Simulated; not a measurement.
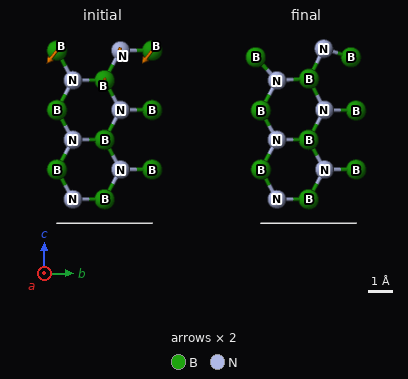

The structure of a slab of composition BN (cut from the R3m phase) before (left) and after (right) a constrained relaxation, at one scale. The orange arrows give the displacements, magnified 2 times.

Style: ball-and-stick. Shown: the 2 × 1 repeat of the cell, outlined in the plane, without the vacuum, along the a axis.

Case: clean slab, lower half held. The slab is the (1 1 0) face of BN. 6 atoms are held fixed.

These are results of DFT PBEsol, scalar-relativistic, plane waves, PAW, not measurements.

The input:
```yaml
crystal:
  lattice:
    - [3.7697978992, 0.0, 0.0]
    - [-1.6634819993, 4.0057209684, 0.0]
    - [0.0, 0.0, 23.2604866755]
  atoms:
    - { symbol: B, position: [0.0011289159, 0.5003763053, 0.3654265759] }
    - { symbol: "N", position: [0.0015720841, 0.1671906947, 0.3654265759] }
    - { symbol: B, position: [0.0011289159, 0.0003763053, 0.4192559456] }
    - { symbol: "N", position: [0.0015720841, 0.6671906947, 0.4192559456] }
    - { symbol: B, position: [0.0011289159, 0.5003763053, 0.4730853152] }
    - { symbol: "N", position: [0.0015720841, 0.1671906947, 0.4730853152] }
    - { symbol: B, position: [0.0011289159, 0.0003763053, 0.5269146848] }
    - { symbol: "N", position: [0.0015720841, 0.6671906947, 0.5269146848] }
    - { symbol: B, position: [0.0011289159, 0.5003763053, 0.5807440544] }
    - { symbol: "N", position: [0.0015720841, 0.1671906947, 0.5807440544] }
    - { symbol: B, position: [0.0011289159, 0.0003763053, 0.6345734241] }
    - { symbol: "N", position: [0.0015720841, 0.6671906947, 0.6345734241] }
basis:
  ecutwfc: 420
kpoints:
  mp_grid: { grid: [8, 7, 1] }
hamiltonian:
  xc: pbesol
scf:
  occupations: { method: gaussian, width: 0.05 }
output:
  forces: true
  eigenvalues: true
  write_density: true
  write_potential: true
  elf: true
  volumetric_format: npy
relax:
  adjacent_minimum: "off"
  f_tol: 0.03
  max_steps: 70
  constraints: [{ sites: [0, 1, 2, 3, 4, 5] }]
efield:
  axis: 3
  dipole_correction: true
  ramp_width: 0.04
```

Run as
```bash
dft run input.yaml --threads 1 --pin off --max-ram 2560MiB --backend cpu --events-out ev --progress --plain --runs-dir out
```

> Describe what moved and what it gained.

B11 moves most: 0.37 Å at 40° to the normal (−c side). By element the largest moves are B 0.37 Å, N 0.09 Å. The cell stays as it was. Near-neighbour distances that change, for instance: B9–B11 2.504 → 2.117 Å, B11–N12 1.446 → 1.301 Å, N10–B11 1.446 → 1.379 Å, N8–B9 1.446 → 1.486 Å. Among the angles between lasting bonds that change: N10–B11–N12 120.0° → 150.8°, B9–N12–B11 120.0° → 101.7°, B7–N10–B11 120.0° → 104.8°. The energy falls by 1.283 eV per cell of the calculation in 5 accepted moves (6 points after the start). Largest force component left free by the constraints: 5.9 eV/Å at the start, 0.015 eV/Å at the end. 1 step only repeated the SCF at the same geometry.

Timing: a run of the PBEsol relaxation behind this (12 atoms in its input) needed 2 min of wall time on one thread of Intel Xeon 6975P-C (Granite Rapids), with a peak memory of 0.68 GiB. The host was shared, and the program was a development build.
